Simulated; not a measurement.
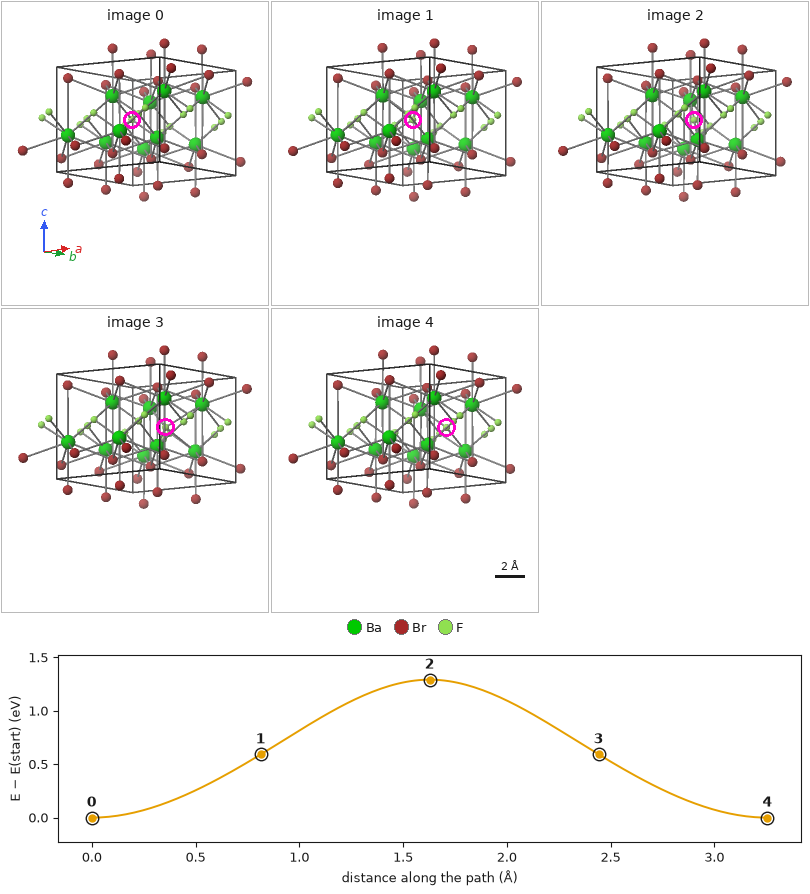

A nudged-elastic-band calculation for a defect cell of composition Ba$_{8}$Br$_{8}$F$_{7}$ with an F vacancy (23 atoms in the cell). Images are numbered from 0 (start) to 4 (end). Style: ball-and-stick. Shown: the simulation cell (origin moved), from a free direction. The moving atom is ringed, with any periodic copies. Bonds to atoms that aren't drawn are left out.

Level of theory: DFT, PAW plane waves, PBE. Run with plane-wave cutoff 420 eV; k-point mesh 2 × 2 × 2; Fermi-Dirac smearing 0.1 eV; 3 movable images; climbing image; force threshold 0.1 eV/Å; iteration limit 40.

### Describe the mechanism and the energy profile.

The barrier is about 1.29 eV in both directions, with image 2 at the top; the ends have the same energy. It is a vacancy jump: a nearby atom moves into the empty site and leaves its own site empty. An F atom travels furthest, 3.18 Å from end to end, along [1 1 0], on a straight line. At the highest image its nearest neighbour (Ba) is 2.40 Å away, against 2.67 Å at the start, and the surrounding atoms stand up to 0.22 Å off the mean of their end positions. The band converged in 5 iterations. The largest component of the band force went from 1.9 to 0.043 eV/Å. The climbing image converged on the top of the path. Its curvatures weren't checked. The force threshold of 0.1 eV/Å is loose, so the barrier is approximate.

Limits of the set-up: the cell has an odd number of electrons but was run without spin polarisation; the k-point mesh may be coarse for a cell with partly filled bands; the periodic images lie only 7.4 Å apart, so the values are limited by the cell's size.

The run took 5.2 min on 4 threads of Arm Neoverse V2, on a shared host, peak memory 3 GiB.
